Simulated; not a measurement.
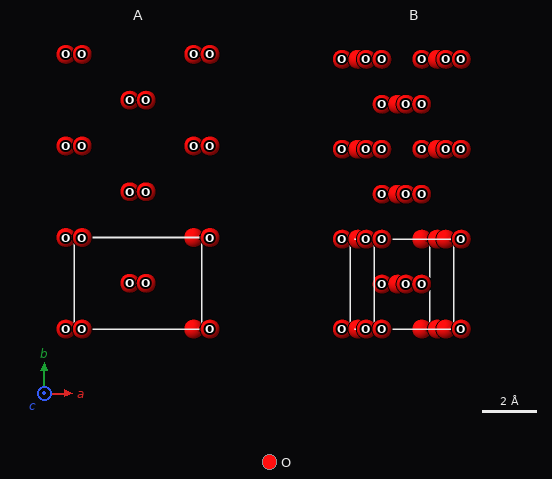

Two geometries of crystalline O (built on the database_12 type) (coarse preliminary run), drawn at one scale. One is the start of a relaxation, the other its converged end. A ball-and-stick model of the conventional cell (2 times the calculation's cell), repeated 1 × 3 × 1 with one cell outlined, seen along the c axis. Lengths and directions refer to the drawn axes.

Level of theory: DFT PBE, scalar-relativistic, plane waves, PAW. (plane-wave cutoff 420 eV; k-point mesh 6 × 6 × 4; occupations gaussian; smearing width 0.1 eV; no spin polarisation; cell and atoms relaxed; force threshold 0.04 eV/Å; at most 70 steps)

Which geometry has the lower energy?

Answer. Structure B is the relaxed one. Case: structure reported for this formula (C2/m, No. 12). The largest moves relative to the cell, 0.059 Å, are those of O atoms. The drawn cell changes as follows: a 5.403 → 3.396 Å (−37.2 %), b 3.429 → 3.368 Å (−1.8 %), c 4.232 → 4.558 Å (+7.7 %), β 117.7° → 107.4°; the volume changes by −28.4 %. Near-neighbour distances that change, for instance: O–O 1.150 → 1.214 Å. The space group stays C2/m (No. 12). The energy falls by 378 meV per atom in 15 accepted moves (19 points after the start). Largest force component: 5.7 eV/Å at the start, 0.019 eV/Å at the end. Pressure: 7.44 GPa at the start and 0.04 GPa at the end. The line search rejected the trial step at point 9 of the run, counted from 0. At 3 points the geometry stayed and the basis and grid were re-selected for the new cell (energy shift of 2.0 meV per atom at most each time).

Limits of the set-up: the k-point mesh may be coarse for a cell with partly filled bands.

The PBE cell relaxation behind this (2 atoms in its input) took 14 s (wall time) on one thread (processor not recorded). The program was a development build.
